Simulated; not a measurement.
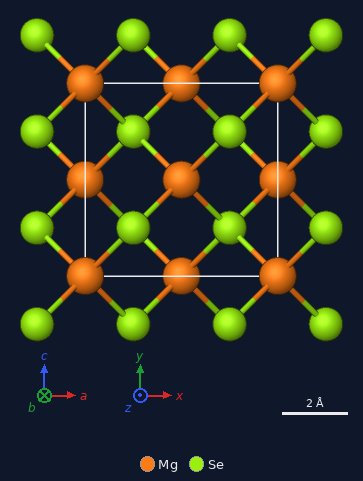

Energy scan for solid MgSe (F-43m), in which the cell is strained in shear in the xy plane, with the atoms kept at their fractional coordinates. x, y and z are the Cartesian axes of the input. The picture shows the reference cell. A ball-and-stick model of the conventional cell (4 times the calculation's cell), seen along the b axis. Lengths and directions refer to the drawn axes.

Theory: DFT PBE, scalar-relativistic, plane waves, PAW. Set-up: plane-wave cutoff 420 eV; k-point mesh 8 × 8 × 8; occupations gaussian; smearing width 0.05 eV; no spin polarisation. Energies (free energies at the smearing named) are counted from the cell as listed in its source, which wasn't relaxed.

The input:
```yaml
crystal:
  lattice:
    - [0.0, 2.9689276942, 2.9689276942]
    - [2.9689276942, 0.0, 2.9689276942]
    - [2.9689276942, 2.9689276942, 0.0]
  atoms:
    - { symbol: Mg, position: [0.0, 0.0, 0.0] }
    - { symbol: Se, position: [0.25, 0.25, 0.25] }
basis:
  ecutwfc: 420
kpoints:
  mp_grid: { grid: [8, 8, 8] }
hamiltonian:
  xc: pbe
scf:
  occupations: { method: gaussian, width: 0.05 }
output:
  forces: true
  stress: true
  eigenvalues: true
```

Give the energy at each point (the strain: −0.0600, −0.0450, −0.0300, −0.0150, 0.0000, 0.0150, 0.0225, 0.0300, 0.0375, 0.0450, 0.0525, 0.0600).

```csv
engineering shear strain,energy change (meV/atom)
−0.0600,13.3
−0.0450,7.5
−0.0300,3.3
−0.0150,0.8
0.0000,0.0
0.0150,0.8
0.0225,1.9
0.0300,3.3
0.0375,5.2
0.0450,7.5
0.0525,10.2
0.0600,13.3
```

Points that are alike by symmetry were computed once.

Of the computed points the lowest is at the strain 0.00, 0.0 meV/atom. The end points stand at 13.3 meV/atom (−0.06) and 13.3 meV/atom (0.06). The unrelaxed reference is under a pressure of 1.4 GPa. The distortion takes the space group from F-43m to Imm2. At the strain −0.06 the cell of the drawing goes a 5.938 → 5.941 Å, c 5.938 → 5.941 Å, β 90.0° → 93.4°.

Time and hardware: 8 of the runs behind this (PBE single point; inputs of 2 atoms) took 2.2 to 6.3 s of wall time each (median 6.1 s), on one thread (processor not recorded). The program was a development build.
